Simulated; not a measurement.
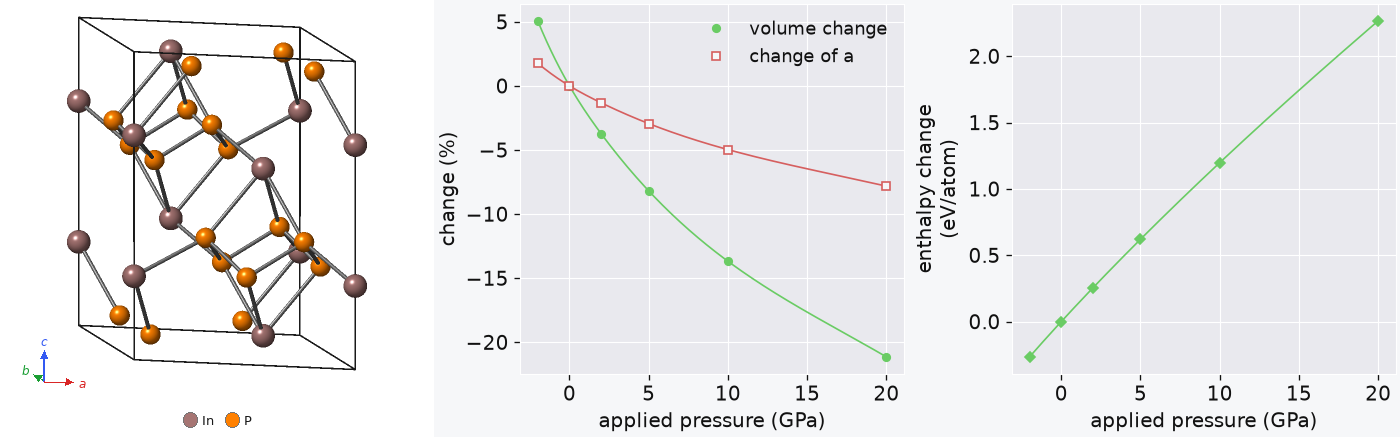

Plotted: volume change, change of a and enthalpy change against applied pressure for InP₃, space group R-3m (No. 166). The conventional cell is drawn beside the plot.

Cell as given: a = 5.512 Å, b = 5.512 Å, c = 5.512 Å, α = 86.06°, β = 86.06°, γ = 86.06°; 8 atoms.

Computed with an electronic-structure code: volume, enthalpy and cell of a crystal along a series of hydrostatic pressures at zero temperature, keeping its symmetry; changes are against the given cell; the k mesh follows the cell and the gap; plane waves with PAW datasets, Γ-centred k mesh; energies extrapolated to zero smearing. Level: PBE, no spin polarisation.

wave cutoff 420 eV; occupations Gaussian; k mesh at zero pressure 6×6×6; smearing width at zero pressure 0.1 eV.

The change of b equals the change of a; the change of c equals the change of a.

What does the volume change do across the range?

It falls from 5.07 % at applied pressure −2 GPa to −21.14 % at 20 GPa.

What does the change of a do across the range?

It falls from 1.77 % at applied pressure −2 GPa to −7.82 % at 20 GPa.

The computed values:

| applied pressure (GPa) | volume change (%) | change of a (%) | enthalpy change (eV/atom) |
| --- | --- | --- | --- |
| −2 | 5.07 | 1.77 | −0.27 |
| 0 | 0.00 | 0.00 | 0.00 |
| 2 | −3.73 | −1.32 | 0.25 |
| 5 | −8.19 | −2.94 | 0.62 |
| 10 | −13.68 | −4.97 | 1.20 |
| 20 | −21.14 | −7.82 | 2.27 |

Time and hardware: 6 timed runs behind this (inputs of 8 atoms) took 19 to 60 s of wall time each (median 55 s), on 2 threads of Intel Xeon 6975P-C (Granite Rapids) or Intel Xeon at 2.7 GHz. Among them: PBE cell relaxation, 19 s. Launch command of the longest: `dft run input.yaml --threads 2 --pin off --max-ram 5120MiB --backend cpu --events-out ev --progress --plain --runs-dir out`. The hosts were shared, so the times are rough. The program was a development build.
